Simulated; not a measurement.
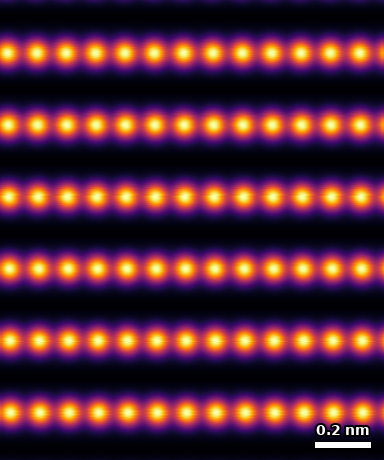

Z-contrast image of a crystal. The image is simulated as a sum over atoms of Z^1.7, blurred by a 0.67 Å probe (no channelling). The probe carries 15 % of its weight in a tail 2.5 times as wide. The display is stretched by a gamma of 0.65; percentages refer to the linear signal. A slight drift was added.

Q: Give the net of the columns and its spacings.

A: The pattern repeats on a rectangular net of 1.1 × 2.6 Å.

Q: Which plane group does this projection have?

A: p2mm: mirror lines in two perpendicular directions, with twofold points where they cross.

Q: How many columns does the smallest repeating cell hold, and how many levels of brightness?

A: 1 column in the primitive cell of 2.8 Å², all of one brightness.

The crystal is Sn (Im-3m, No. 229) seen along [211]. Structure: the end point of a relaxation with the program, DFT PBEsol, scalar-relativistic, plane waves, PAW.

Timing: the PBEsol cell relaxation behind this took 13 s (wall time) on one thread (processor not recorded). The program was a development build.
